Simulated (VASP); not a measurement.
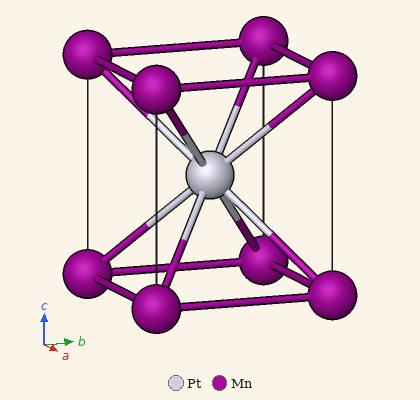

MnPt, space group P4/mmm (No. 123), a = 2.896 Å, b = 2.896 Å, c = 3.431 Å, α = 90.00°, β = 90.00°, γ = 90.00°. Source: coordinates from a relaxation with VASP Kohn-Sham DFT of a periodic cell, PBEsol with rVV10, VASP PAW PBE potentials, recommended (VASP 6.6.1). Forms under 0.4 % of the area are left out.

Which faces does the BFDH rule predict for this crystal?

Answer. The forms computed, by share of the surface:

| form | faces | d (Å) | share of area (%) |
| --- | --- | --- | --- |
| {100} | 4 | 2.896 | 62.8 |
| {001} | 2 | 3.431 | 37.2 |

The crystal is roughly equant (blocky). Widths along a, b and c stand as 1.00 : 1.00 : 0.84.

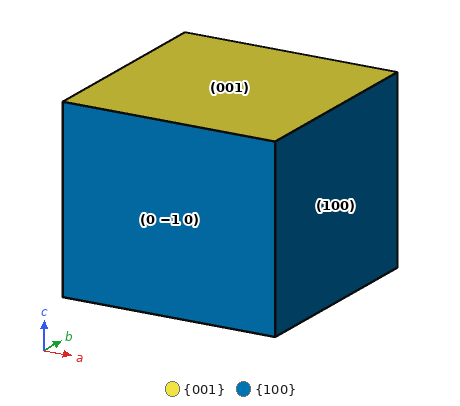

The computed shape, faces indexed. The rule is geometric and ignores bonding and growth conditions.

The VASP run behind this (2 atoms in its input) took 7.6 min on one MPI rank of Intel Xeon 6975P-C (Granite Rapids). The command was `mpirun -np 1 vasp_std > vasp.out`. The host was shared with other jobs.
